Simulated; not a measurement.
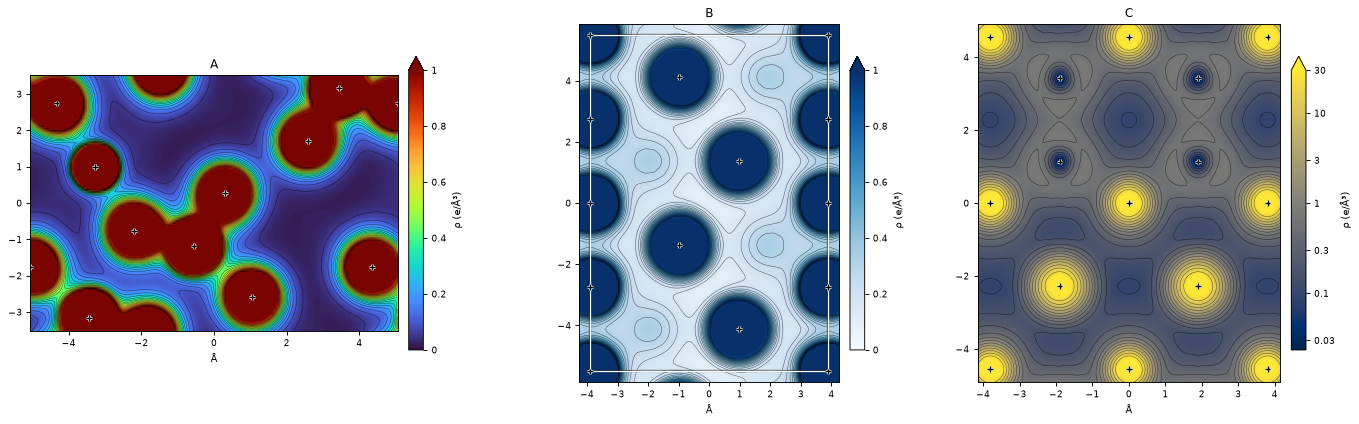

The valence pseudo-density of 3 systems, each on a plane through atoms (crosses mark nuclei in the plane).

Computed with an electronic-structure code, DFT, PAW plane waves, r2SCAN.

System 1: LuNi2P2, the (100) plane of the conventional cell. Space group I4/mmm; built by placing these elements on a known structure type; not relaxed (largest force 0.6 eV/Å); computed pressure about 4 GPa in this cell; computed without spin polarisation.

System 2: LaRu2, the (011) plane of the conventional cell. Space group Fd-3m; computed pressure about −6 GPa in this cell; computed without spin polarisation.

```
Ru La
1.0
     7.79103    0.00000    0.00000
     0.00000    7.79103    0.00000
     0.00000    0.00000    7.79103
Ru La
16 8
Direct
  0.12500 0.12500 0.12500
  0.62500 0.62500 0.12500
  0.62500 0.12500 0.62500
  0.12500 0.62500 0.62500
  0.12500 0.37500 0.37500
  0.62500 0.87500 0.37500
  0.62500 0.37500 0.87500
  0.12500 0.87500 0.87500
  0.37500 0.37500 0.12500
  0.87500 0.87500 0.12500
  0.87500 0.37500 0.62500
  0.37500 0.87500 0.62500
  0.37500 0.12500 0.37500
  0.87500 0.62500 0.37500
  0.87500 0.12500 0.87500
  0.37500 0.62500 0.87500
  0.50000 0.00000 0.00000
  0.00000 0.50000 0.00000
  0.00000 0.00000 0.50000
  0.50000 0.50000 0.50000
  0.75000 0.25000 0.25000
  0.25000 0.75000 0.25000
  0.25000 0.25000 0.75000
  0.75000 0.75000 0.75000
```

System 3: MgV2O6, the (010) plane of the conventional cell. Space group C2/m; not relaxed (largest force 1.0 eV/Å); computed pressure about −10 GPa in this cell; computed without spin polarisation.

```cif
data_structure
_symmetry_space_group_name_H-M 'P 1'
_symmetry_Int_Tables_number 1
_cell_length_a 9.4063
_cell_length_b 3.5501
_cell_length_c 6.8234
_cell_angle_alpha 90.000
_cell_angle_beta 111.770
_cell_angle_gamma 90.000
_cell_volume 211.60
loop_
_atom_site_label
_atom_site_type_symbol
_atom_site_fract_x
_atom_site_fract_y
_atom_site_fract_z
_atom_site_occupancy
V1 V 0.30514 0.50000 0.34360 1
V2 V 0.80514 0.00000 0.34360 1
V3 V 0.19486 0.00000 0.65640 1
V4 V 0.69486 0.50000 0.65640 1
O1 O 0.46070 0.50000 0.27640 1
O2 O 0.96070 0.00000 0.27640 1
O3 O 0.03930 0.00000 0.72360 1
O4 O 0.53930 0.50000 0.72360 1
Mg1 Mg 0.00000 0.00000 0.00000 1
Mg2 Mg 0.50000 0.50000 0.00000 1
O5 O 0.19300 0.50000 0.56520 1
O6 O 0.69300 0.00000 0.56520 1
O7 O 0.30700 0.00000 0.43480 1
O8 O 0.80700 0.50000 0.43480 1
O9 O 0.15170 0.50000 0.11330 1
O10 O 0.65170 0.00000 0.11330 1
O11 O 0.34830 0.00000 0.88670 1
O12 O 0.84830 0.50000 0.88670 1
```

### Which map belongs to which system?

Panel A is system 3, MgV2O6: the plane holds V, O and Mg. V–O (1.69 Å): the density is about 1.5 e/Å³ at the midpoint. Panel B is system 2, LaRu2: the plane holds Ru and La. Ru–Ru (2.75 Å): ρ at the midpoint is about 0.34 e/Å³. Panel C is system 1, LuNi2P2: the plane holds Ni, Lu and P. Ni–P (2.22 Å): the density is about 0.6 e/Å³ at the midpoint.

Cost: 3 timed runs behind this (inputs of 5 to 9 atoms) needed 72 s to 2.2 min of wall time each, on one thread of Arm Neoverse V1. Launch command: `dft run input.yaml --threads 1 --pin off --max-ram 2560MiB --backend cpu --events-out ev --progress --plain --runs-dir out`. The hosts were shared, and the program was a development build.
